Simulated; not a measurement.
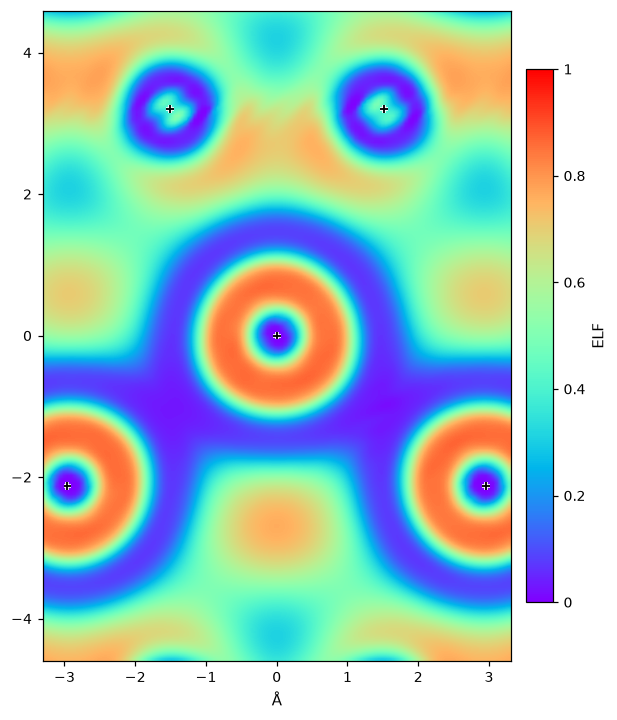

The electron localisation function on a plane through atoms (crosses mark nuclei in the plane).

These are results of an electronic-structure code, DFT PBEsol, scalar-relativistic, plane waves, PAW, not measurements.

Candidates:
A. Cs$_{4}$B$_{4}$H$_{15}$ (cell with a defect), a = 7.22 Å, b = 7.22 Å, c = 7.22 Å, α = 90.00°, β = 90.00°, γ = 90.00°. Computed without spin polarisation.
B. SrAl$_{2}$, a = 5.92 Å, b = 5.92 Å, c = 8.49 Å, α = 90.00°, β = 90.00°, γ = 90.00°. Space group I4₁; a structure from a database of computed crystals, not necessarily the ambient phase; changed on purpose from its base cell (strained and moved within a subgroup); computed pressure about −3 GPa in this cell.
C. NaSbF$_{6}$, a = 5.80 Å, b = 5.80 Å, c = 8.20 Å, α = 90.00°, β = 90.00°, γ = 90.00°. Space group P1; not relaxed (largest force 1.8 eV/Å).

### Which system is this?

Candidate B: SrAl$_{2}$ on the (010) plane of the standardised cell, which holds Sr and Al. Sr–Sr (3.64 Å): the ELF is about 0 at the midpoint; no localised pair shows between them.

Wall times: PBEsol relaxation (23 atoms), 17 s on 4 threads; PBEsol single point (2 runs, 6 to 16 atoms), 14 to 32 s each on 1 to 4 threads. The processor wasn't recorded. This isn't a like-for-like benchmark. The program was a development build.
